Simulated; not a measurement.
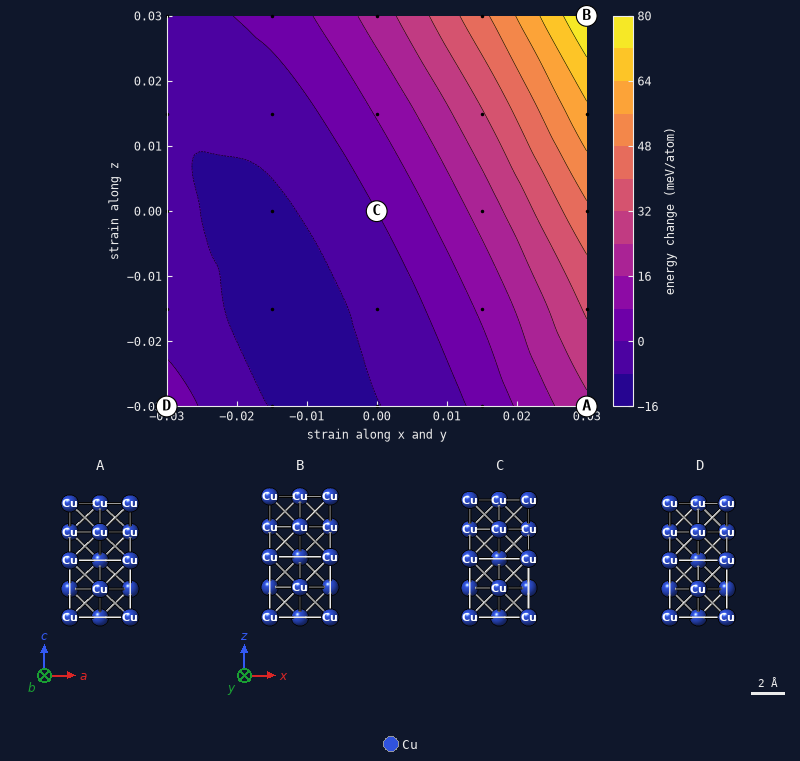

A scan of crystalline Cu (Fm-3m): the cell is strained equally along x and y and separately along z, with the atoms kept at their fractional coordinates. x, y and z are the Cartesian axes of the input. The map is interpolated between the computed points (dots). The lettered frames are marked on it. The picture is a ball-and-stick view of the conventional cell (4 times the calculation's cell), repeated 1 × 1 × 2 with one cell outlined, seen along the b axis. Lengths and directions refer to the drawn axes.

Method: DFT PBEsol, scalar-relativistic, plane waves, PAW. Set-up: plane-wave cutoff 420 eV; k-point mesh 22 × 22 × 22; occupations gaussian; smearing width 0.15 eV; no spin polarisation. Energies (free energies at the smearing named) are counted from the cell as listed in its source, which wasn't relaxed.

Question: Describe the energy landscape.

Answer: In pairs of (strain along x and y; strain along z): the lowest computed point lies at (−0.015, −0.015) (−10.4 meV/atom), the highest at (0.030, 0.030) (79.7 meV/atom). The valley is tilted: raising the in-plane strain is made harder by raising the strain along z (cross term 0.77 of the geometric mean of the two curvatures). Over the ranges scanned the energy rises more along the first axis, the in-plane strain. The pressure runs from −15.9 GPa at (0.030, 0.030) to 9.2 GPa at (−0.030, −0.030). The frames lie at A (0.030, −0.030): 22.1 meV/atom, B (0.030, 0.030): 79.7 meV/atom, C (0.000, 0.000): 0.0 meV/atom, D (−0.030, −0.030): 4.3 meV/atom.

Time and hardware: 24 of the runs behind this (PBEsol single point) needed 3.1 to 11 s of wall time each (median 8.2 s), on one thread of Arm Neoverse V1 or Arm Neoverse V2. Launch command: `dft run input.yaml --threads 1 --pin off --max-ram 2560MiB --backend cpu --events-out ev --progress --plain --runs-dir out`. The hosts were shared, and the program was a development build.
